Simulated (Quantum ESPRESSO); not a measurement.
# TiW (Cmmm) in Quantum ESPRESSO: notebook

Runs on TiW. Level: PBEsol. Tasks: phonons.

Everything below comes from runs of Quantum ESPRESSO 7.5. Logs are shortened: lines on timing, memory, paths and dates and some standing lists are left out, and cuts for length are marked.

## 1. The structure

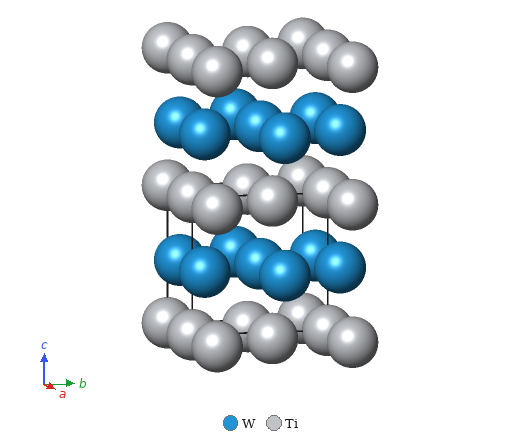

The structure, seen slightly off an axis (tungsten blue, titanium light grey).

The cell comes from a database or a generator and needn't be the stable form of this composition.

## 2. Phonons, PBEsol, target pressure 20 GPa, at which the enthalpy is minimised

The input, pw.in:

```
&CONTROL
  calculation = 'scf'
  prefix = 'pwscf'
  outdir = './tmp'
  pseudo_dir = './pseudo'
  tprnfor = .true.
  tstress = .true.
  disk_io = 'low'
/
&SYSTEM
  ibrav = 0
  celldm(1) = 8
  nat = 2
  ntyp = 2
  ecutwfc = 56
  ecutrho = 448
  nbnd = 20
  occupations = 'smearing'
  smearing = 'mv'
  degauss = 0.01469973
/
&ELECTRONS
  conv_thr = 4d-10
  electron_maxstep = 120
  mixing_beta = 0.5
/
ATOMIC_SPECIES
W    183.8400 w_pbesol_v1.2.uspp.F.UPF
Ti    47.8670 ti_pbesol_v1.4.uspp.F.UPF
CELL_PARAMETERS alat
  0.3764630229636  -0.5325801764150   0.0000000000000
  0.3764630229636   0.5325801764150   0.0000000000000
  0.0000000000000   0.0000000000000   1.0554396311246
ATOMIC_POSITIONS crystal
W      0.5000000000    0.5000000000    0.5000000000
Ti     0.0000000000    0.0000000000    0.0000000000
K_POINTS automatic
7 7 4 0 0 0
```

The input, relax.in:

```
&CONTROL
  calculation = 'vc-relax'
  prefix = 'pwscf'
  outdir = './tmp'
  pseudo_dir = './pseudo'
  tprnfor = .true.
  tstress = .true.
  disk_io = 'low'
  nstep = 40
  forc_conv_thr = 0.0001
  etot_conv_thr = 1d-06
/
&SYSTEM
  ibrav = 0
  celldm(1) = 8
  nat = 2
  ntyp = 2
  ecutwfc = 56
  ecutrho = 448
  nbnd = 20
  occupations = 'smearing'
  smearing = 'mv'
  degauss = 0.01469973
/
&ELECTRONS
  conv_thr = 4d-10
  electron_maxstep = 120
  mixing_beta = 0.5
/
&IONS
  ion_dynamics = 'bfgs'
/
&CELL
  cell_dynamics = 'bfgs'
  press = 200
  press_conv_thr = 0.2
/
ATOMIC_SPECIES
W    183.8400 w_pbesol_v1.2.uspp.F.UPF
Ti    47.8670 ti_pbesol_v1.4.uspp.F.UPF
CELL_PARAMETERS alat
  0.3764630229636  -0.5325801764150   0.0000000000000
  0.3764630229636   0.5325801764150   0.0000000000000
  0.0000000000000   0.0000000000000   1.0554396311246
ATOMIC_POSITIONS crystal
W      0.5000000000    0.5000000000    0.5000000000
Ti     0.0000000000    0.0000000000    0.0000000000
K_POINTS automatic
7 7 4 0 0 0
```

The input, scf2.in:

```
&CONTROL
  calculation = 'scf'
  prefix = 'pwscf'
  outdir = './tmp'
  pseudo_dir = './pseudo'
  tprnfor = .true.
  tstress = .true.
  disk_io = 'low'
/
&SYSTEM
  ibrav = 0
  celldm(1) = 8
  nat = 2
  ntyp = 2
  ecutwfc = 56
  ecutrho = 448
  nbnd = 20
  occupations = 'smearing'
  smearing = 'mv'
  degauss = 0.01469973
/
&ELECTRONS
  conv_thr = 1d-13
  electron_maxstep = 120
  mixing_beta = 0.5
  startingpot = 'file'
  startingwfc = 'file'
/
ATOMIC_SPECIES
W    183.8400 w_pbesol_v1.2.uspp.F.UPF
Ti    47.8670 ti_pbesol_v1.4.uspp.F.UPF
CELL_PARAMETERS alat
  0.3577806323650  -0.5244077312286   0.0000000000000
  0.3577806323650   0.5244077312286   0.0000000000000
  0.0000000000000   0.0000000000000   1.0099622392573
ATOMIC_POSITIONS crystal
W      0.5000000000    0.5000000000    0.5000000000
Ti     0.0000000000    0.0000000000    0.0000000000
K_POINTS automatic
7 7 4 0 0 0
```

The input, ph.in:

```
phonons of TiW
&INPUTPH
  prefix = 'pwscf'
  outdir = './tmp'
  tr2_ph = 1d-18
  fildyn = 'dyn'
  niter_ph = 90
  alpha_mix(1) = 0.4
/
0.0000000000 0.0000000000 0.0000000000
```

The input, dynmat.in:

```
&INPUT
  fildyn = 'dyn'
  asr = 'crystal'
  filout = 'dynmat.disp'
  fileig = 'dynmat.eig'
/
```

Potentials or basis: GBRV 1.5 PBEsol.

On the command line:

```console
$ OMP_NUM_THREADS=1 pw.x -in pw.in > pw.out
$ OMP_NUM_THREADS=1 pw.x -in relax.in > relax.out
$ OMP_NUM_THREADS=1 pw.x -in scf2.in > scf2.out
$ OMP_NUM_THREADS=1 ph.x -in ph.in > ph.out
$ OMP_NUM_THREADS=1 dynmat.x -in dynmat.in > dynmat.out
```

pw.out:

```text
This program is part of the open-source Quantum ESPRESSO suite
     for quantum simulation of materials; please cite
[... 9 lines left out ...]
     --------------------
     sticks:   dense  smooth     PW     G-vecs:    dense   smooth      PW
     Sum         917     467    143                34745    12243    2161

     Using Slab Decomposition

     bravais-lattice index     =            0
     lattice parameter (alat)  =       8.0000  a.u.
     unit-cell volume          =     216.6909 (a.u.)^3
     number of atoms/cell      =            2
     number of atomic types    =            2
     number of electrons       =        26.00
     number of Kohn-Sham states=           20
     kinetic-energy cutoff     =      56.0000  Ry
     charge density cutoff     =     448.0000  Ry
     scf convergence threshold =      4.0E-10
     mixing beta               =       0.5000
     number of iterations used =            8  plain     mixing
     Exchange-correlation= SLA  PW   PSX  PSC
                           (   1   4  10   8   0   0   0)

     celldm(1)=   8.000000  celldm(2)=   0.000000  celldm(3)=   0.000000
     celldm(4)=   0.000000  celldm(5)=   0.000000  celldm(6)=   0.000000

     crystal axes: (cart. coord. in units of alat)
               a(1) = (   0.376463  -0.532580   0.000000 )
               a(2) = (   0.376463   0.532580   0.000000 )
               a(3) = (   0.000000   0.000000   1.055440 )

     reciprocal axes: (cart. coord. in units 2 pi/alat)
               b(1) = (  1.328152 -0.938826  0.000000 )
               b(2) = (  1.328152  0.938826 -0.000000 )
               b(3) = ( -0.000000  0.000000  0.947472 )

     PseudoPot. # 1 for W  read from file:
     w_pbesol_v1.2.uspp.F.UPF
     Pseudo is Ultrasoft + core correction, Zval = 14.0
     Generated by new atomic code, or converted to UPF format
     Using radial grid of  923 points,  8 beta functions with:
                l(1) =   0
                l(2) =   0
                l(3) =   0
                l(4) =   1
                l(5) =   1
                l(6) =   2
                l(7) =   2
                l(8) =   3
     Q(r) pseudized with  6 coefficients,  rinner =    1.350   1.350   1.350
                                                       1.350   1.350   1.350
                                                       1.350

     PseudoPot. # 2 for Ti read from file:
     ti_pbesol_v1.4.uspp.F.UPF
     Pseudo is Ultrasoft + core correction, Zval = 12.0
     Generated by new atomic code, or converted to UPF format
     Using radial grid of  851 points,  6 beta functions with:
                l(1) =   0
                l(2) =   0
                l(3) =   1
                l(4) =   1
                l(5) =   2
                l(6) =   2
     Q(r) pseudized with  6 coefficients,  rinner =    1.000   1.000   1.000
                                                       1.000   1.000

     atomic species   valence    mass     pseudopotential
     W                14.00   183.84000     W ( 1.00)
     Ti               12.00    47.86700     Ti( 1.00)

      8 Sym. Ops., with inversion, found

   Cartesian axes

     site n.     atom                  positions (alat units)
         1        W      tau(   1) = (   0.3764630   0.0000000   0.5277198  )
         2        Ti     tau(   2) = (   0.0000000   0.0000000   0.0000000  )

     number of k points=    48  Marzari-Vanderbilt smearing, width (Ry)=  0.0147
                       cart. coord. in units 2pi/alat
        k(    1) = (   0.0000000   0.0000000   0.0000000), wk =   0.0102041
        k(    2) = (   0.0000000   0.0000000   0.2368681), wk =   0.0204082
        k(    3) = (   0.0000000   0.0000000  -0.4737362), wk =   0.0102041
        k(    4) = (   0.1897360   0.1341180   0.0000000), wk =   0.0408163
        k(    5) = (   0.1897360   0.1341180   0.2368681), wk =   0.0816327
        k(    6) = (   0.1897360   0.1341180  -0.4737362), wk =   0.0408163
[... 40 lines left out ...]
        k(   47) = (  -0.0000000  -0.8047078   0.2368681), wk =   0.0408163
        k(   48) = (  -0.0000000  -0.8047078  -0.4737362), wk =   0.0204082

     Dense  grid:    34745 G-vectors     FFT dimensions: (  36,  36,  60)

     Smooth grid:    12243 G-vectors     FFT dimensions: (  25,  25,  45)

     Check: negative core charge=   -0.000002

     Initial potential from superposition of free atoms

     starting charge      24.8996, renormalised to      26.0000

     negative rho (up, down):  6.645E-02 0.000E+00
     Starting wfcs are   23 randomized atomic wfcs

     Self-consistent Calculation

     iteration #  1     ecut=    56.00 Ry     beta= 0.50
     Davidson diagonalization with overlap
     ethr =  1.00E-02,  avg # of iterations =  2.5

     negative rho (up, down):  6.355E-02 0.000E+00

     total energy              =    -275.57083359 Ry
     estimated scf accuracy    <       4.55433859 Ry

     iteration #  2     ecut=    56.00 Ry     beta= 0.50
     Davidson diagonalization with overlap
     ethr =  1.00E-02,  avg # of iterations =  3.7

     negative rho (up, down):  6.679E-02 0.000E+00

     total energy              =    -277.58874882 Ry
     estimated scf accuracy    <      13.30103587 Ry

     iteration #  3     ecut=    56.00 Ry     beta= 0.50
     Davidson diagonalization with overlap
     ethr =  1.00E-02,  avg # of iterations =  2.4

     negative rho (up, down):  6.684E-02 0.000E+00

     total energy              =    -278.50590250 Ry
     estimated scf accuracy    <       1.67839422 Ry

     iteration #  4     ecut=    56.00 Ry     beta= 0.50
     Davidson diagonalization with overlap
     ethr =  6.46E-03,  avg # of iterations =  1.0

     negative rho (up, down):  6.714E-02 0.000E+00

     total energy              =    -278.35533916 Ry
     estimated scf accuracy    <       2.15687878 Ry

     iteration #  5     ecut=    56.00 Ry     beta= 0.50
     Davidson diagonalization with overlap
     ethr =  6.46E-03,  avg # of iterations =  1.2

     negative rho (up, down):  6.765E-02 0.000E+00

     total energy              =    -278.06936294 Ry
     estimated scf accuracy    <       1.35640460 Ry
[... 73 lines left out ...]
     iteration # 14     ecut=    56.00 Ry     beta= 0.50
     Davidson diagonalization with overlap
     ethr =  2.44E-08,  avg # of iterations =  2.0

     negative rho (up, down):  6.725E-02 0.000E+00

     total energy              =    -278.19600186 Ry
     estimated scf accuracy    <       0.00000036 Ry

     iteration # 15     ecut=    56.00 Ry     beta= 0.50
     Davidson diagonalization with overlap
     ethr =  1.37E-09,  avg # of iterations =  4.1

     negative rho (up, down):  6.724E-02 0.000E+00

     total energy              =    -278.19600193 Ry
     estimated scf accuracy    <          5.4E-09 Ry

     iteration # 16     ecut=    56.00 Ry     beta= 0.50
     Davidson diagonalization with overlap
     ethr =  2.07E-11,  avg # of iterations =  2.4

     negative rho (up, down):  6.723E-02 0.000E+00

     total energy              =    -278.19600193 Ry
     estimated scf accuracy    <          2.7E-09 Ry

     iteration # 17     ecut=    56.00 Ry     beta= 0.50
     Davidson diagonalization with overlap
     ethr =  1.05E-11,  avg # of iterations =  2.1

     negative rho (up, down):  6.723E-02 0.000E+00

     End of self-consistent calculation

          k = 0.0000 0.0000 0.0000 (  1525 PWs)   bands (ev):

   -55.5173 -38.2169 -19.7960 -19.3857 -19.1914 -14.4861 -14.3217 -14.2229
    10.1653  13.7752  15.7974  18.1658  18.3080  18.5094  19.3468  20.7555
    20.8105  20.8491  21.4333  23.4463

          k = 0.0000 0.0000 0.2369 (  1528 PWs)   bands (ev):

   -55.5172 -38.2178 -19.7748 -19.3838 -19.1914 -14.5248 -14.3264 -14.2228
    10.6938  13.8547  15.9416  17.8979  18.2640  18.4553  18.7321  20.4169
    20.7076  20.8223  21.2686  22.3277

          k = 0.0000 0.0000-0.4737 (  1552 PWs)   bands (ev):

   -55.5172 -38.2187 -19.7532 -19.3818 -19.1913 -14.5637 -14.3312 -14.2228
    11.4387  13.7429  16.1185  16.9639  17.9893  18.2774  20.1785  20.2181
    20.3738  20.4258  20.8791  21.0662

          k = 0.1897 0.1341 0.0000 (  1516 PWs)   bands (ev):

   -55.5057 -38.2003 -19.7681 -19.5000 -19.2559 -14.4835 -14.4113 -14.2615
    10.8279  14.2928  15.9226  17.7446  18.1613  18.4692  18.9043  20.4268
    20.6342  20.8973  21.7340  24.4946

          k = 0.1897 0.1341 0.2369 (  1525 PWs)   bands (ev):

   -55.5057 -38.2010 -19.7530 -19.5008 -19.2557 -14.5129 -14.4085 -14.2619
    11.3288  14.3388  16.0428  17.2783  17.7857  18.2033  19.3566  20.2343
    20.4756  20.9179  21.4634  23.1810

          k = 0.1897 0.1341-0.4737 (  1530 PWs)   bands (ev):

   -55.5056 -38.2016 -19.7373 -19.5022 -19.2554 -14.5382 -14.4097 -14.2625
    12.0822  14.0724  16.2074  16.7278  17.4961  17.9379  19.8951  20.1541
    20.8960  21.0810  21.1554  21.3758

          k = 0.3795 0.2682 0.0000 (  1523 PWs)   bands (ev):

   -55.4797 -38.1626 -19.8468 -19.7045 -19.2967 -14.6690 -14.4783 -14.2853
    12.4211  15.1907  16.2831  16.4459  17.6620  17.7928  20.0633  20.4278
    20.9306  21.2054  21.4070  26.9032

          k = 0.3795 0.2682 0.2369 (  1543 PWs)   bands (ev):

   -55.4797 -38.1628 -19.8530 -19.7026 -19.2975 -14.6606 -14.4794 -14.2835
    12.6920  14.8617  16.1892  16.6848  17.3031  17.9586  20.4434  20.5544
    20.7336  21.0311  21.4868  24.6130
[... 211 lines left out ...]
          k = 1.1384 0.0000 0.2369 (  1529 PWs)   bands (ev):

   -55.4140 -38.0707 -20.1672 -19.8287 -19.5866 -14.8993 -14.6311 -14.4037
    13.9609  14.6436  15.3465  16.5314  17.6099  19.6341  20.4021  21.6607
    22.1085  22.1127  24.9184  26.7352

          k = 1.1384 0.0000-0.4737 (  1544 PWs)   bands (ev):

   -55.4139 -38.0710 -20.1656 -19.8284 -19.5816 -14.9031 -14.6320 -14.4158
    14.3497  15.1770  16.3686  16.6356  17.1035  17.5608  20.5214  20.5753
    21.7631  22.3551  26.4147  26.8004

          k =-0.0000-0.8047 0.0000 (  1534 PWs)   bands (ev):

   -55.4156 -38.0731 -20.1723 -19.7904 -19.6009 -14.8985 -14.5963 -14.3859
    13.2746  14.2342  14.6096  16.2920  18.6917  20.8990  21.3879  21.7717
    22.1315  22.8315  23.2903  26.7356

          k =-0.0000-0.8047 0.2369 (  1537 PWs)   bands (ev):

   -55.4155 -38.0735 -20.1708 -19.7879 -19.5909 -14.9019 -14.6026 -14.4058
    13.6089  14.5437  15.1624  16.8695  17.5995  20.0745  20.9524  21.0356
    22.0314  22.5352  23.3315  24.9570

          k =-0.0000-0.8047-0.4737 (  1538 PWs)   bands (ev):

   -55.4155 -38.0739 -20.1693 -19.7853 -19.5810 -14.9054 -14.6089 -14.4258
    13.9977  15.0208  16.1964  16.4521  18.1137  19.0824  19.0944  19.7370
    22.0197  23.2849  23.5740  24.3995

     the Fermi energy is    17.8175 ev

!    total energy              =    -278.19600193 Ry
     estimated scf accuracy    <          1.4E-10 Ry
     smearing contrib. (-TS)   =      -0.00050210 Ry
     internal energy E=F+TS    =    -278.19549983 Ry

     The total energy is F=E-TS. E is the sum of the following terms:
     one-electron contribution =     -53.12375764 Ry
     hartree contribution      =      39.13511461 Ry
     xc contribution           =     -58.91632183 Ry
     ewald contribution        =    -205.29053497 Ry

     convergence has been achieved in  17 iterations

     negative rho (up, down):  6.723E-02 0.000E+00

     Forces acting on atoms (cartesian axes, Ry/au):

     atom    1 type  1   force =     0.00000000    0.00000000    0.00000000
     atom    2 type  2   force =     0.00000000    0.00000000    0.00000000

     Total force =     0.000000     Total SCF correction =     0.000000

     Computing stress (Cartesian axis) and pressure

     negative rho (up, down):  6.723E-02 0.000E+00
          total   stress  (Ry/bohr**3)                   (kbar)     P=      -54.39
  -0.00051521  -0.00000000   0.00000000          -75.79       -0.00        0.00
  -0.00000000  -0.00021415   0.00000000           -0.00      -31.50        0.00
   0.00000000   0.00000000  -0.00037983            0.00        0.00      -55.87

=------------------------------------------------------------------------------=
   JOB DONE.
=------------------------------------------------------------------------------=
```

It took 12 min on 1 thread of Arm Neoverse V1, shared host; peak memory 0.29 GiB.

What came out:

```yaml
Free_energy: -3784.9288 eV
Relaxed_volume: 14.38 Å³/atom
Relaxed_cell: a = 2.688 Å, b = 2.688 Å, c = 4.276 Å, α = 90.00°, β = 90.00°, γ = 111.39°
Space_group_after_relaxing_to_0.05_Å: Cmmm (No. 65)
Pressure_after_relaxing: 20.0 GPa
Band_gap_on_the_k_mesh: none (metal or under the smearing width)
Highest_phonon_frequency_at_Γ: 308 cm⁻¹
```

Step by step:
| step | energy change (eV) | largest force (eV/Å) | pressure (GPa) | volume (Å³) |
| --- | --- | --- | --- | --- |
| 1 | 0.0000 | 0.0000 | -5.44 | 32.11 |
| 2 | 0.2234 | 0.0000 | 27.11 | 28.12 |
| 3 | 0.1107 | 0.0000 | 19.22 | 28.87 |
| 4 | 0.1129 | 0.0000 | 19.49 | 28.82 |
| 5 | 0.1207 | 0.0000 | 20.03 | 28.75 |
| 6 | 0.1202 | 0.0000 | 20.00 | 28.75 |
| 7 | 0.1201 | 0.0000 | 20.00 | 28.75 |
| 8 | 0.1202 | 0.0000 | 20.00 | 28.75 |

Final structure:
```yaml
crystal:
  lattice:
    - [1.51463, -2.22004, 0.00000]
    - [1.51463, 2.22004, 0.00000]
    - [0.00000, 0.00000, 4.27559]
  atoms:
    - { symbol: W, position: [0.50000, 0.50000, 0.50000] }
    - { symbol: Ti, position: [0.00000, 0.00000, 0.00000] }
```

Levels at points of the mesh, in eV from the Fermi level:
| k point | band 11 | band 12 | band 13 | band 14 | band 15 | band 16 |
| --- | --- | --- | --- | --- | --- | --- |
| (0.00, 0.00, 0.00) | -2.03 | 0.24 | 0.29 | 1.01 | 2.20 | 3.05 |
| (0.00, 0.00, -0.50) | -1.62 | -0.82 | 0.33 | 0.56 | 2.19 | 2.64 |

Phonon frequencies in cm⁻¹ (negative: imaginary):
| q point | frequencies |
| --- | --- |
| (0.000, 0.000, 0.000) | -7 -7 -7 165 238 308 |

Optical modes at Γ, degenerate ones joined:
```
cm⁻¹  components  symmetry  active in
 165           1       B3u         IR
 239           1       B2u         IR
 308           1       B1u         IR
```

Caveat: the k mesh is coarse; the mesh is thin for the phonons of a metal; the cell is more than 3 GPa from zero pressure, which shifts response properties. The run has no spin-orbit coupling, so splittings on W are missing.

[end of part 1 of 2]
